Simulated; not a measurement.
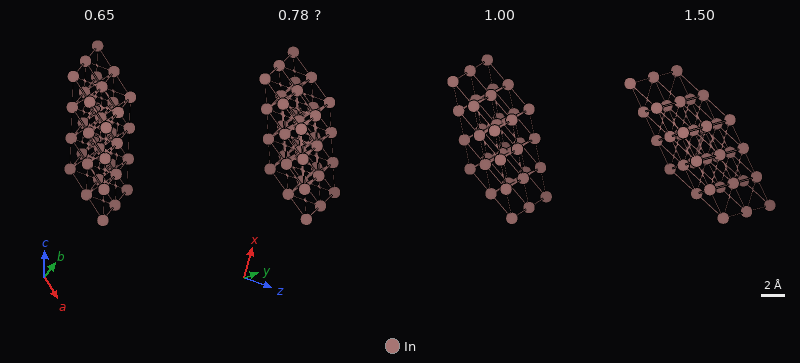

Energy scan for solid In (Im-3m), in which the ratio of the cell's length along z to its lengths across, counted as 1 for the reference, is changed at fixed volume (a tetragonal or Bain path), with the atoms kept at their fractional coordinates. x, y and z are the Cartesian axes of the input. A ball-and-stick model of the cell of the calculation, repeated 2 × 2 × 3 with one cell outlined, seen slightly off an axis.

These are results of DFT PBEsol, scalar-relativistic, plane waves, PAW, not measurements. Set-up: plane-wave cutoff 420 eV; k-point mesh 20 × 20 × 20; occupations gaussian; smearing width 0.15 eV; no spin polarisation. Energies (free energies at the smearing named) are counted from the cell as listed in its source, which wasn't relaxed.

```
axial ratio over its reference value  E − E(ref) (meV/atom)
                               0.650                  106.5
                               0.707                   39.8
                               0.780                      ?
                               0.850                    0.8
                               0.920                   −0.3
                               0.960                   −0.3
                               1.000                    0.0
                               1.050                   −0.4
                               1.100                   −1.5
                               1.200                   −5.5
                               1.300                  −11.0
                               1.414                  −12.0
                               1.500                  −12.3
```

> One row is withheld. What is its energy?

A straight line between the two neighbours gives 19.9 meV/atom. A cubic through the four nearest rows (0.650, 0.707, 0.850, 0.920) gives, with Lagrange weights, (−0.2324)(106.5) + (0.7338)(39.8) + (0.6636)(0.8) + (−0.1650)(−0.3) = 5.0 meV/atom. The calculation gives 8.8 meV/atom, so the cubic is 3.8 meV/atom too low and the straight line 11.1 meV/atom too high, as the curve bends upwards here.

The whole profile:

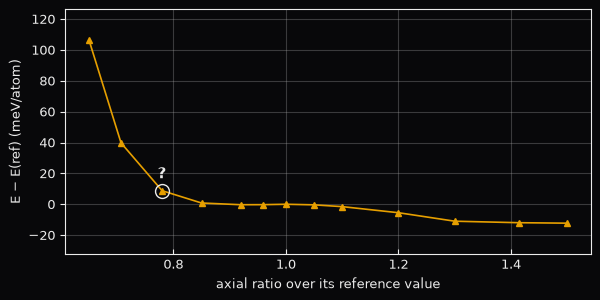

Timing: 11 of the runs behind this (PBEsol single point) took 2.9 to 7.3 s of wall time each (median 6.9 s), on one thread (processor not recorded). The program was a development build.
